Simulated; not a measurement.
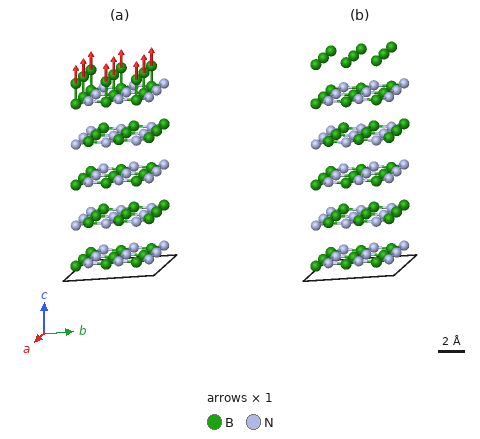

The structure of a slab of composition B6N5 (cut from the P6_3/mmc phase) before (left) and after (right) a constrained relaxation, at one scale. The red arrows give the displacements, at their true length.

Style: ball-and-stick. Shown: the 3 × 3 repeat of the cell, outlined in the plane, without the vacuum, slightly off an axis.

Case: B put at a top B site. The slab is the (0 0 1) face of BN with B on it. 4 atoms are held fixed.

Level of theory: DFT PBE+D3(BJ), scalar-relativistic, plane waves, PAW.

The input:
```yaml
crystal:
  lattice:
    - [2.5064380879, 0.0, 0.0]
    - [-1.2532190439, 2.1706390571, 0.0]
    - [0.0, 0.0, 32.2336959907]
  atoms:
    - { symbol: B, position: [0.6666666667, 0.3333333333, 0.2636992048] }
    - { symbol: "N", position: [0.3333333333, 0.6666666667, 0.2636992048] }
    - { symbol: B, position: [0.3333333333, 0.6666666667, 0.3663378844] }
    - { symbol: "N", position: [0.6666666667, 0.3333333333, 0.3663378844] }
    - { symbol: B, position: [0.6666666667, 0.3333333333, 0.4689765641] }
    - { symbol: "N", position: [0.3333333333, 0.6666666667, 0.4689765641] }
    - { symbol: B, position: [0.3333333333, 0.6666666667, 0.5716152439] }
    - { symbol: "N", position: [0.6666666667, 0.3333333333, 0.5716152439] }
    - { symbol: B, position: [0.6666666667, 0.3333333333, 0.6742539235] }
    - { symbol: "N", position: [0.3333333333, 0.6666666667, 0.6742539235] }
    - { symbol: B, position: [0.6666666667, 0.3333333333, 0.7263732957], spin: 1.0 }
basis:
  ecutwfc: 420
kpoints:
  mp_grid: { grid: [12, 12, 1] }
hamiltonian:
  xc: pbe
  dispersion: d3bj
scf:
  occupations: { method: gaussian, width: 0.05 }
output:
  forces: true
  eigenvalues: true
  populations: true
  write_density: true
  write_potential: true
  elf: true
  volumetric_format: npy
magnetization:
  spin_polarized: true
relax:
  adjacent_minimum: "off"
  f_tol: 0.03
  max_steps: 70
  constraints: [{ sites: [0, 1, 2, 3] }]
efield:
  axis: 3
  dipole_correction: true
  ramp_width: 0.04
```

Run as
```bash
dft run input.yaml --threads 1 --pin off --max-ram 2560MiB --backend cpu --events-out ev --progress --plain --runs-dir out
```

Question: Describe what moved and what it gained.

Answer: After 14 accepted moves (17 points after the start) the energy has fallen by 1.145 eV per cell of the calculation. The largest force component goes from 4.1 to 0.0057 eV/Å. 3 steps only repeated the SCF at the same geometry. The forces were under the threshold at step 9 (counted from 0), but the run went on from there. B11 moves most: 1.54 Å along the normal (+c). Largest moves by element: B 1.54 Å, N 0.02 Å. The cell doesn't change. Some distances before and after: B9–B11 1.680 → 3.192 Å. Near contacts open: B9–B11 (1.68 → 3.19 Å). The program noted that the starting moments weren't kept. The run took 10 min on 1 thread of Arm Neoverse V2, with other jobs on the host, peak memory 0.45 GiB.

Limits of the set-up: the periodic images lie only 2.5 Å apart, so the values are limited by the cell's size.
